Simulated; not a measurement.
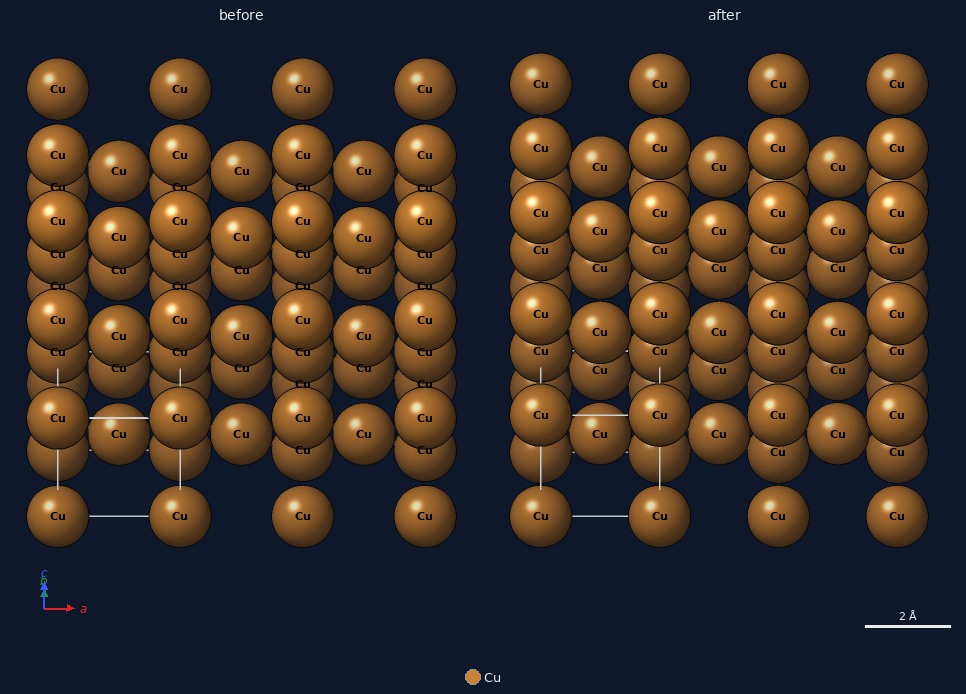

Left: a symmetric starting cell of Cu. Right: the same structure after one change, at the same scale. A spheres-only model of the conventional cell (2 times the calculation's cell), repeated 3 × 2 × 3 with one cell outlined, seen from a free direction. Lengths and directions refer to the drawn axes.

The calculation used DFT PBE, scalar-relativistic, plane waves, PAW. Set-up: plane-wave cutoff 420 eV; k-point mesh 20 × 20 × 20; occupations gaussian; smearing width 0.1 eV; no spin polarisation.

Q: What distinguishes the right structure from the left one?

A: The cell is strained by +3.0 % along c and −3.0 % across it (volume −3.1 %), the atoms keeping their fractional coordinates. No relaxation follows. The starting cell wasn't computed here and needn't be at equilibrium, so the pressure needn't be due to the change alone.

Q: How do the computed properties respond?

A: Near-neighbour distances before and after: Cu–Cu 2.752 → 2.835 Å, Cu–Cu 2.461 → 2.435 Å. The space group stays I4/mmm (No. 139). The pressure is 13.0 GPa (not all of it need come from the change, since the unchanged cell can be under pressure at this level too). The principal stresses (compression positive) are 13.3 GPa along c and 12.9 GPa across it. All forces vanish by symmetry.

The PBE single point behind this took 4.3 s of wall time on one thread (processor not recorded). Launch command: `dft run input.yaml --threads 1 --pin off --max-ram 1331MiB --backend cpu --events-out ev --progress --plain --runs-dir out`. The program was a development build.
